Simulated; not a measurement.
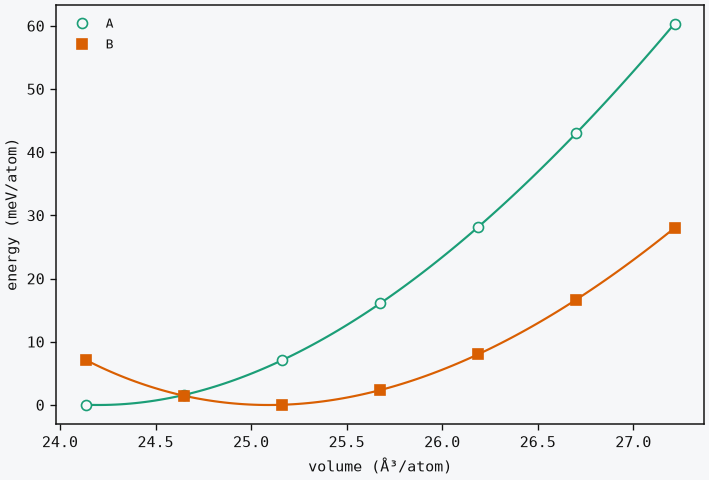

The figure compares two calculations of the energy against volume, each curve from its own zero. The first is for ZnCdSe₂, space group P-4m2 (No. 115).

The cell holds 4 atoms.

Computed with an electronic-structure code: plane-wave DFT, no spin polarisation; energies at scaled volumes of the given cell, shape and fractions fixed, counted from the fit's minimum, third-order Birch-Murnaghan fit. Level: LDA.

```tsv
setting	value
k mesh	7×7×5
occupations	Fermi–Dirac
smearing width	0.05 eV
potentials	built-in PAW
wave cutoff	420 eV
density cutoff	1680 eV
```

In the second, the level changes from LDA to PBEsol.

> Which of A and B is the second calculation, and what did the change do?

B. The equilibrium volume rises from 24.20 to 25.09 Å³/atom (+3.7 %) and the bulk modulus falls from 64.4 to 58.2 GPa (−10 %).

For LDA, limits of the calculation: the fit and the printed pressures may not fully agree, or the minimum may lie near the end of the range; the atomic fractions, and in a volume scan the shape, are frozen while scaling, which makes layered, chain and framework solids too stiff.

For PBEsol, limits of the calculation: the atomic fractions, and in a volume scan the shape, are frozen while scaling, which makes layered, chain and framework solids too stiff.

V0 and the bulk modulus come from third-order Birch–Murnaghan fits.

Wall times with 4 atoms in the input: LDA single point (7 runs), 5.5 to 7.7 s each; PBEsol single point (7 runs), 6.3 to 8.5 s each; LDA equation of state, 44 s; PBEsol equation of state, 48 s. They ran on one thread of Intel Xeon at 2.3 GHz. This isn't a like-for-like benchmark. The hosts were shared with other jobs. The program was a development build.
